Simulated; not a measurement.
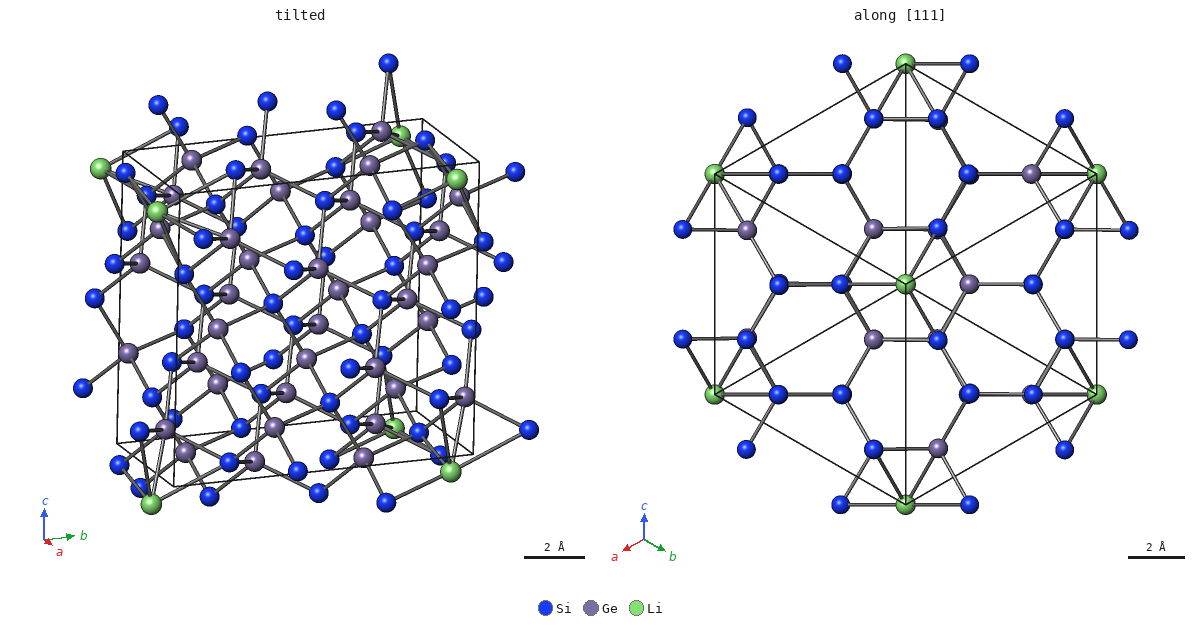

Ball-and-stick representation of a periodic structure, projected slightly off an axis and along [111]. Atoms at the boundary of the simulation cell (the box) are drawn once for each face, edge or corner they touch. Some atoms of the next cells are drawn as well. Cell: a = 10.226 Å, b = 10.226 Å, c = 10.226 Å, α = 83.80°, β = 83.80°, γ = 83.80°.

Summary of the structure:

- The solid is LiSi24Ge24.
- Its lattice is rhombohedral (trigonal R), its space group R3 (No. 146).
- The cell has 49 atoms, namely 1 Li, 24 Si, 24 Ge.
- Counting atoms within bonding range gives coordination numbers of Li 9, Si 4 to 5 (mean 4.2) and Ge 4 to 5 (mean 4.1).

Starting structure: a structure listed in the Materials Project, repeated into a supercell with a point defect put in. The atoms were relaxed in a fixed cell with DFT PBE, scalar-relativistic, plane waves, PAW.

Cost: a run of the PBE relaxation behind this (49 atoms in its input) took 97 s (wall time) on 4 threads of Arm Neoverse V1, with a peak memory of 2.7 GiB. The host was shared, so the time is rough. The program was a development build.
